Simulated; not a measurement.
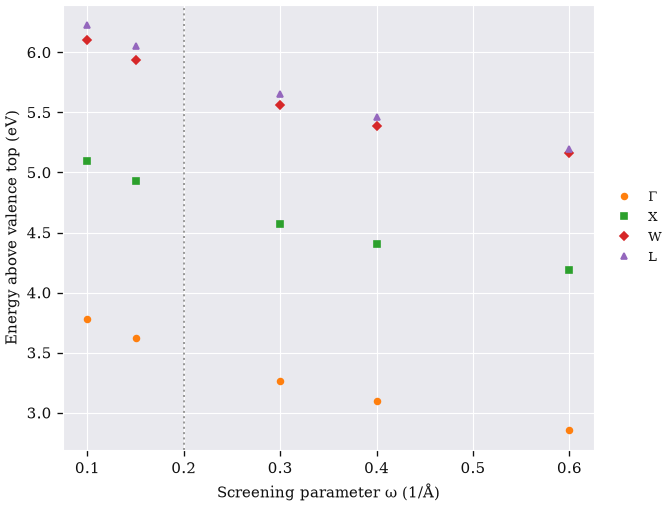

Lowest conduction level at each named k point, counted from the valence-band top at Γ. One run is left out (dotted line).

System: antifluorite-type Na₂S, space group Fm-3m (No. 225), 3 atoms in the primitive cell; cubic a = 6.547 Å. The screening parameter of a hybrid of HSE form with 25 % short-range exact exchange is varied; a larger ω cuts the exact exchange off at shorter range. The program; built-in PAW, no spin polarisation, no spin-orbit coupling, 4×4×4 k mesh, 420 eV cutoff, Fermi-Dirac smearing of 0.05 eV.

| screening | Γ (eV) | X (eV) | W (eV) | L (eV) |
| --- | --- | --- | --- | --- |
| ω = 0.1 Å⁻¹ | 3.78 | 5.09 | 6.10 | 6.23 |
| ω = 0.15 Å⁻¹ | 3.62 | 4.93 | 5.94 | 6.05 |
| ω = 0.3 Å⁻¹ | 3.27 | 4.57 | 5.56 | 5.65 |
| ω = 0.4 Å⁻¹ | 3.10 | 4.41 | 5.39 | 5.46 |
| ω = 0.6 Å⁻¹ | 2.86 | 4.19 | 5.16 | 5.20 |

Q: What does the missing run, at ω = 0.2 Å⁻¹, give?

A: Fits through the other points give 3.50 eV at Γ, 4.81 eV at X, 5.80 eV at W and 5.91 eV at L (parabolas). The run itself gives 3.49, 4.79, 5.79 and 5.90 eV, within 0.02 eV of the estimates.

Q: Which of these conduction levels is lowest, and does that change?

A: The lowest is the one at Γ, over the whole range, so among these points the gap stays direct.

The k mesh is thin for exact exchange. The PAW data sets were made with another functional.

Run times: 6 timed runs behind this (inputs of 3 atoms) needed 9.8 to 10 s of wall time each (median 10 s), on 2 threads of Intel Xeon Platinum 8259CL (Skylake/Cascade Lake). Launch command: `dft run input.yaml --threads 2 --pin off --max-ram 5632MiB --backend cpu --events-out ev --progress --plain --runs-dir out`. The hosts were shared, and the program was a development build.
